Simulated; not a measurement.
Band-structure calculation of Na2Au

- system: Na2Au (I4/mcm, 6 atoms in the cell)
- method: DFT PBEsol, scalar-relativistic, plane waves, PAW, no spin polarisation

The structure derives from an entry of the Crystallography Open Database. Figures and captions count atoms from 1; the log counts them from 0 in places.

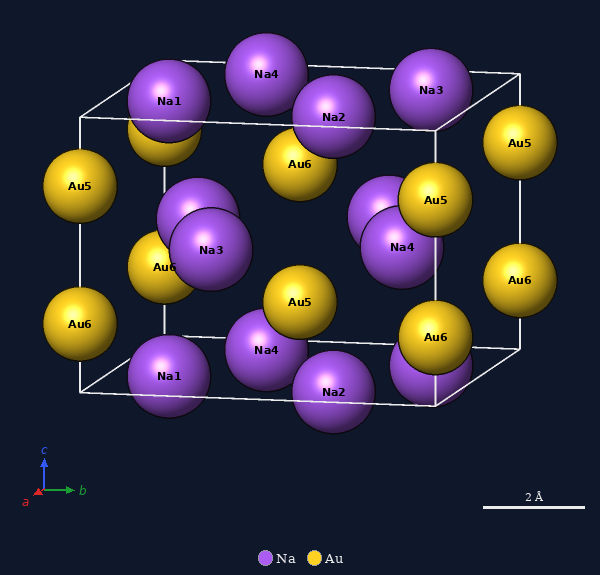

Figure 1. The structure (spheres-only view of the cell 2 times as large as that of the calculation, set on its symmetry axes, seen slightly off an axis; atoms are numbered from 1 in the order of the input).

Summary:

| quantity | value |
| --- | --- |
| outcome | converged |
| space group (tolerance 0.01 Å) | I4/mcm (140) |
| electrons treated | 74 |
| free energy | −31918.9952 eV |
| Fermi energy | 6.749 eV |
| gap on the k-point mesh | none (metallic) |
| pressure | 0.00 GPa |
| largest force (length of the vector) | under 0.001 eV/Å |
| hardware | 1 thread of Arm Neoverse V1, 24 GiB of memory available, shared host |
| wall time | 2.2 min |
| peak memory | 0.87 GiB |

Notes:

Spin–orbit coupling is left out, which matters for Au.

Input file:
```yaml
crystal:
  lattice:
    - [-3.6406190252, 3.6406190252, 2.780257527]
    - [3.6406190252, -3.6406190252, 2.780257527]
    - [3.6406190252, 3.6406190252, -2.780257527]
  atoms:
    - { symbol: Na, position: [0.1722004033, 0.6722004033, 0.8444008066] }
    - { symbol: Na, position: [0.6722004033, 0.8277995967, 0.5] }
    - { symbol: Na, position: [0.8277995967, 0.3277995967, 0.1555991934] }
    - { symbol: Na, position: [0.3277995967, 0.1722004033, 0.5] }
    - { symbol: Au, position: [0.75, 0.75, 0.0] }
    - { symbol: Au, position: [0.25, 0.25, 0.0] }
basis:
  ecutwfc: 420
kpoints:
  mp_grid: { grid: [8, 8, 8] }
  band_path:
    path:
      - [[0.0, 0.0, 0.0], [0.0, 0.0, 0.5], [-0.5, 0.5, 0.5], [0.0, 0.0, 0.0], [0.39580069, 0.39580069, -0.39580069]]
      - [[-0.39580069, 0.60419931, 0.39580069], [-0.5, 0.5, 0.5]]
      - [[0.0, 0.0, 0.5], [0.25, 0.25, 0.25], [0.0, 0.5, 0.0], [0.0, 0.0, 0.0]]
    npoints: 14
hamiltonian:
  xc: pbesol
scf:
  occupations: { method: gaussian, width: 0.1 }
  n_extra_bands: 15
output:
  forces: true
  stress: true
  eigenvalues: true
  populations: true
  dos: { projected: true, de: 0.02, nscf_kmesh: { grid: [12, 12, 12] } }
  bader: true
```

Command:
```bash
dft run input.yaml --threads 1 --pin off --max-ram 2560MiB --backend cpu --events-out ev --progress --plain --runs-dir out
```

Output:
```
scf.n_extra_bands = 15 over 37 filled bands (N_el = 74.0): the run solves 52 bands
Engine: dft, aarch64-unknown-linux-gnu
Pseudopotentials: kind: paw
Pseudopotential: Na, paw, valence charge 9, recommended cutoff 420 eV (normal), Na.paw
Pseudopotential: Au, paw, valence charge 19, recommended cutoff 420 eV (normal), Au.paw
Functional definition: PBEsol
  exchange = pbesol_x
  correlation = pbesol_c
Crystal: 6 atoms, lattice volume = 147.399 Å³
Basis set: ecut = 420 eV, 2881 PW (Γ), exchange–correlation on 80×80×80 points (8 copies of the dense FFT grid, shifted against one another)
Bands: 52, of which v1, the nominal top of the filled ones, is band 37 counted from 1 (36 counted from 0)
Symmetry: 16 space group operations
Space group: I4/mcm (ITA 140), of the structure as read, at distance tolerance 5.3e-5 Å
k-points: 59 of 512
Non-local potential: Na, projectors of the file, l = 0: 3, l = 1: 2, l = 2: 1
Non-local potential: Au, projectors of the file, l = 0: 3, l = 1: 2, l = 2: 2, l = 3: 1
PAW form: soft (Blöchl's): semilocal exchange-correlation on the pseudo side does not see the compensation charge
PAW frozen core: Na, regenerated for the run's functional, and the local potential with it (the file was generated under x = pbe(κ = 0.804, μ = 0.2195149727645171), c = pbe(β = 0.06672455060314922))
PAW frozen core: Au, regenerated for the run's functional, and the local potential with it (the file was generated under x = pbe(κ = 0.804, μ = 0.2195149727645171), c = pbe(β = 0.06672455060314922))
PAW one-centre angular grid: Na, 110 points (default); XC on 64 Gauss nodes
PAW one-centre angular grid: Au, 590 points (default); XC on 64 Gauss nodes
Initial density: superposition of atomic densities (neutral atoms: chi_scale 0, normalization atom), corrected by the library's trained network
Initial wavefunctions: pseudopotential atomic-orbital guess
Functional: x = pbesol(κ = 0.804, μ = 0.12345679012345678), c = pbesol(β = 0.046)
SCF iter   1: F=—  HF=-31918.999272 eV  |F-HF|=—  |Δ(HF+E_count)|=         —  Δρ=2.76e-3  dr2=1.26e-2  ethr=1.77e-3  ⟨swp⟩=7.1  Hψ=12325  notcnv=0  defer=218
preconditioner: auto → Kerker (q_TF=auto, 2.432 Å⁻¹)  [metal: Δε(μ)=0.022 eV  Ē_g=9.574 eV  σ=0.100 eV  W_gap=0.12  n_scr=34 (ndim 8)  ℏωp=15.6 eV  f_vac=0.000  D(μ)=2.21/eV (n_scr^D=12)]
SCF iter   2: F=—  HF=-31918.997205 eV  |F-HF|=—  |Δ(HF+E_count)|=   2.07e-3  Δρ=1.32e-3  dr2=6.71e-3  ethr=1.70e-5  ⟨swp⟩=2.6  Hψ=5090  notcnv=0  defer=239
SCF iter   3: F=—  HF=-31918.995704 eV  |F-HF|=—  |Δ(HF+E_count)|=   1.50e-3  Δρ=5.12e-4  dr2=1.97e-3  ethr=9.06e-6  ⟨swp⟩=1.6  Hψ=2621  notcnv=0  defer=239
SCF iter   4: F=—  HF=-31918.995177 eV  |F-HF|=—  |Δ(HF+E_count)|=   5.28e-4  Δρ=1.98e-4  dr2=8.32e-5  ethr=2.67e-6  ⟨swp⟩=2.0  Hψ=3301  notcnv=0  defer=239
SCF iter   5: F=—  HF=-31918.995178 eV  |F-HF|=—  |Δ(HF+E_count)|=   1.41e-6  Δρ=8.04e-5  dr2=1.97e-5  ethr=1.12e-7  ⟨swp⟩=2.1  Hψ=3447  notcnv=0  defer=239
SCF iter   6: F=—  HF=-31918.995174 eV  |F-HF|=—  |Δ(HF+E_count)|=   3.64e-6  Δρ=2.44e-5  dr2=1.81e-6  ethr=2.66e-8  ⟨swp⟩=2.1  Hψ=3379  notcnv=0  defer=239
SCF iter   7: F=—  HF=-31918.995174 eV  |F-HF|=—  |Δ(HF+E_count)|=   1.67e-7  Δρ=9.84e-6  dr2=2.18e-7  ethr=2.44e-9  ⟨swp⟩=2.0  Hψ=3199  notcnv=0  defer=239
SCF iter   8: F=-31918.995174 eV  HF=-31918.995174 eV  |F-HF|=3.20e-9  |Δ(HF+E_count)|=   1.71e-9  Δρ=3.32e-6  dr2=2.03e-8  ethr=1.35e-10  ⟨swp⟩=13.8  Hψ=15386  notcnv=0
SCF 1 converged in 8 iterations: F = -31918.995174 eV  dr2 = 2.03e-8
  greatest PAW one-centre occupation: 1.001 electrons in one spin orbital (limit 2), on the Au atom at site 5 (counted from 0), in its partial waves of l = 0
NSCF: frozen V_eff on 115 k-points
NSCF: frozen V_eff on 163 k-points
SCF converged after 8 iterations
Free energy (F): -31918.995174 eV
Harris-Foulkes:  -31918.995174 eV  (|F-HF|=3.20e-9)
Internal energy: -31918.983849 eV  (E = F + TS)
E sigma→0 (E₀):  -31918.989512 eV
Entropy (-TS):   -0.011325 eV (-1.887 meV/atom)
Fermi energy:    6.749035 eV
--- Per-component energies (eV) ---
  E_band       = -1700.587948
  E_kinetic    = 1694.799864
  E_local      = -11460.202010  (includes V_loc(G=0)·N_el)
  E_nonlocal   = 615.793202
  E_hartree    = 4540.021396
  E_xc         = -606.545879
  E_vxc        = -747.480094  (∫ρ·V_xc dr)
  E_paw        = -20144.468905  (= ΣΔE_a)
  E_vpaw       = -883.552072  (= ΣTr[D̂ρ^β])
  E_aug_tail   = 0.002649  (compensation charges beyond the density's cutoff)
  E_ewald      = -6559.221899
  E_core_change = 0.837733  (= ΣΔE_core)
  E_smearing   = -0.011325  (= −TS)
  E_closure    = -0.000000  (closes the sum)
  Σ components = -31918.995174   (vs F -31918.995174, Δ=0.00e0)
--- Forces (eV/Å), atoms counted from 1 ---
  atom   1  Na    -0.00035178    -0.00035178     0.00000000
  atom   2  Na     0.00035178    -0.00035178     0.00000000
  atom   3  Na     0.00035178     0.00035178     0.00000000
  atom   4  Na    -0.00035178     0.00035178     0.00000000
  atom   5  Au     0.00000000     0.00000000     0.00000000
  atom   6  Au     0.00000000     0.00000000     0.00000000
  max |Σ_I F_I| component: 2.60e-18 eV/Å
--- Stress (GPa, compression-positive) ---
       -0.005525      -0.000000       0.000000
       -0.000000      -0.005525       0.000000
        0.000000       0.000000      -0.002528
  P = ⅓ Tr σ = -0.0045 GPa (-0.045 kbar)
--- Band table (eV; the first three rows and the last of 59) ---
  k-point 0: bands = ["-98.7121", "-98.7050", "-50.1927", "-50.0900", "-50.0900", "-50.0744", "-50.0744", "-50.0165", "-45.4171", "-45.4148", "-45.4101", "-45.4101", "-17.5577", "-17.5577", "-17.5483", "-17.5432", "-17.5171", "-17.5171", "-17.5063", "-17.4889", "-17.4686", "-17.4686", "-17.4617", "-17.4568", "0.2280", "1.7334", "1.8292", "1.8292", "2.4193", "2.6588", "2.9987", "3.0366", "3.5335", "3.9084", "3.9084", "7.5187", "7.5429", "7.5429", "8.1037", "8.8596", "9.5261", "9.5261", "9.9710", "10.6991", "12.0496", "12.0954", "12.0954", "14.7146", "14.7538", "14.7538", "15.1946", "19.5847"]
  k-point 1: bands = ["-98.7121", "-98.7050", "-50.1927", "-50.0900", "-50.0900", "-50.0744", "-50.0744", "-50.0165", "-45.4170", "-45.4148", "-45.4102", "-45.4101", "-17.5583", "-17.5579", "-17.5472", "-17.5433", "-17.5175", "-17.5169", "-17.5053", "-17.4893", "-17.4694", "-17.4691", "-17.4614", "-17.4570", "0.2551", "1.7820", "1.8267", "1.8402", "2.4336", "2.6469", "3.0032", "3.0282", "3.5134", "3.9084", "3.9085", "6.4849", "7.6208", "8.0268", "8.3601", "8.6983", "9.2693", "9.8987", "10.2155", "11.1089", "11.7348", "12.0207", "12.3733", "14.0730", "14.2825", "15.8972", "16.0811", "18.7206"]
  k-point 2: bands = ["-98.7121", "-98.7050", "-50.1927", "-50.0900", "-50.0899", "-50.0744", "-50.0744", "-50.0165", "-45.4166", "-45.4149", "-45.4104", "-45.4101", "-17.5595", "-17.5582", "-17.5461", "-17.5416", "-17.5194", "-17.5164", "-17.5028", "-17.4907", "-17.4713", "-17.4700", "-17.4608", "-17.4573", "0.3188", "1.8208", "1.8671", "1.9198", "2.4836", "2.6187", "3.0060", "3.0141", "3.4693", "3.9083", "3.9087", "5.4659", "7.7697", "7.9145", "8.5155", "8.8765", "8.8960", "10.5558", "10.6826", "11.3273", "11.6619", "11.9377", "12.8481", "14.2720", "14.3507", "17.0610", "17.1923", "17.2613"]
  k-point 58: bands = ["-98.7121", "-98.7050", "-50.1928", "-50.0900", "-50.0900", "-50.0744", "-50.0744", "-50.0165", "-45.4151", "-45.4151", "-45.4110", "-45.4106", "-17.5726", "-17.5482", "-17.5436", "-17.5291", "-17.5291", "-17.5190", "-17.4958", "-17.4958", "-17.4863", "-17.4614", "-17.4614", "-17.4573", "0.5002", "1.8957", "1.8957", "2.4210", "2.6742", "2.8044", "2.9322", "3.0482", "3.2377", "3.9086", "3.9086", "5.4028", "5.4028", "6.7291", "6.9365", "7.7916", "11.6007", "11.6007", "12.1121", "12.2794", "13.8125", "14.5100", "14.5100", "14.8983", "16.1667", "16.1667", "16.7066", "16.7066"]
--- Löwdin populations: 6 sites ---
  site symbol       q [e]
     0     Na      8.7801
     1     Na      8.7801
     2     Na      8.7801
     3     Na      8.7801
     4     Au     19.2478
     5     Au     19.2478
  spilling = 0.005193 (of n_electrons = 74.000000)
--- Bader charges: 6 sites ---
  site symbol  charge [e]  shift [e]
     0     Na      0.6647     0.0000
     1     Na      0.6647     0.0000
     2     Na      0.6647     0.0000
     3     Na      0.6647     0.0000
     4     Au     -1.3297     0.0000
     5     Au     -1.3292     0.0000
  estimated error of the sums over rays = 2.4e-4 e
```

File bader_charges.tsv:
```
# site	symbol	x_ang	y_ang	z_ang	partial_charge_e	electrons	volume_ang3	relative_density_drop	shared_charge_e	partial_wave_shift_e
# quadrature_error_electrons = 2.4e-4
0	Na	4.8945	1.2538	0.0000	0.66472	10.33528	13.87	-	0.66472	0.00000
1	Na	2.3868	1.2538	2.7803	0.66472	10.33528	13.87	-	0.66472	0.00000
2	Na	-1.2538	2.3868	2.7803	0.66473	10.33527	13.87	-	0.66473	0.00000
3	Na	1.2538	2.3868	0.0000	0.66472	10.33528	13.87	-	0.66472	0.00000
4	Au	0.0000	0.0000	4.1704	-1.32972	80.32972	45.96	-	-1.32972	0.00001
5	Au	0.0000	0.0000	1.3901	-1.32917	80.32917	45.94	-	-1.32917	0.00001
```

File populations.tsv:
```
# site	symbol	l	j	q
# orbitals = lowdin
# n_electrons = 74.000000
# spilling = 0.005193
0	Na	0_2S	-	1.991431
0	Na	0_3S	-	0.789857
0	Na	1_2P	-	5.998766
1	Na	0_2S	-	1.991431
1	Na	0_3S	-	0.789857
1	Na	1_2P	-	5.998766
2	Na	0_2S	-	1.991431
2	Na	0_3S	-	0.789857
2	Na	1_2P	-	5.998766
3	Na	0_2S	-	1.991431
3	Na	0_3S	-	0.789857
3	Na	1_2P	-	5.998766
4	Au	0_5S	-	1.990484
4	Au	0_6S	-	1.418197
4	Au	1_5P	-	5.997803
4	Au	2_5D	-	9.841278
5	Au	0_5S	-	1.990484
5	Au	0_6S	-	1.418197
5	Au	1_5P	-	5.997803
5	Au	2_5D	-	9.841278
```

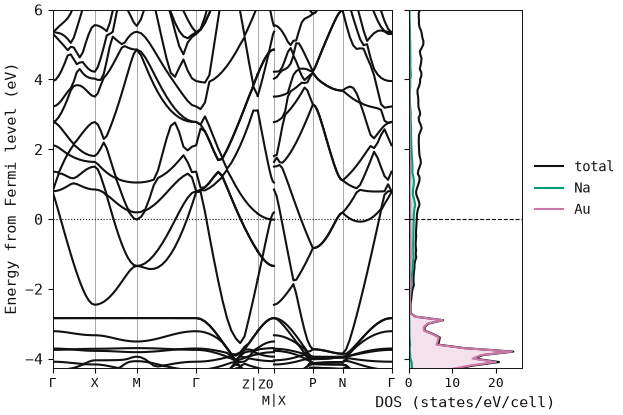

Figure 2. Band structure along Γ–X–M–Γ–Z|Z0–M|X–P–N–Γ and density of states (projected on Löwdin-orthogonalised atomic shells), with energies from the Fermi level. Bands cross the Fermi level: a metal at this level of theory.

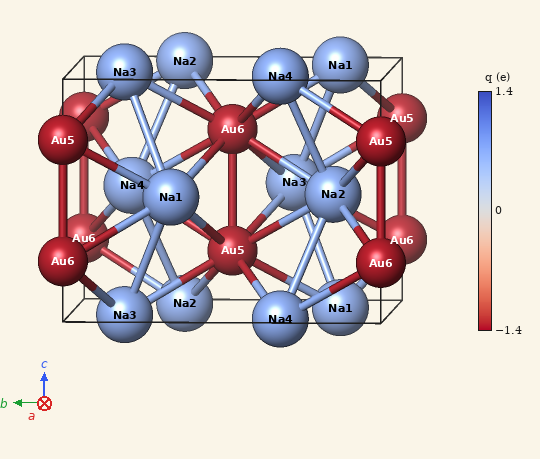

Figure 3. Bader charges, as the colour of each atom (ball-and-stick view of the cell 2 times as large as that of the calculation, set on its symmetry axes, seen at an oblique angle; atoms are numbered from 1 in the order of the input). By element: Na +0.66 and Au −1.33 e.
